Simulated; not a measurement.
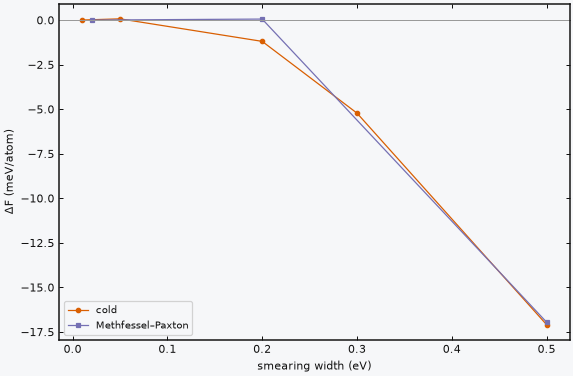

Free energy against smearing width for several smearing schemes.
- system: CoO (R-3m, 2 atoms in the cell)
- method: DFT PBEsol, scalar-relativistic, plane waves, PAW; cutoff 420 eV, 18×18×18 k-mesh, collinear spins
ΔF is counted from the tetrahedron result.

> How far does each scheme shift the free energy at its largest width?

Cold smearing: −17 meV/atom at 0.5 eV. Methfessel–Paxton smearing: −17 meV/atom at 0.5 eV.

Timing: 9 timed runs behind this (PBEsol single point; inputs of 2 atoms) needed 22 to 26 s of wall time each (median 24 s), on one thread of Intel Xeon 6975P-C (Granite Rapids). The hosts were shared, and the program was a development build.
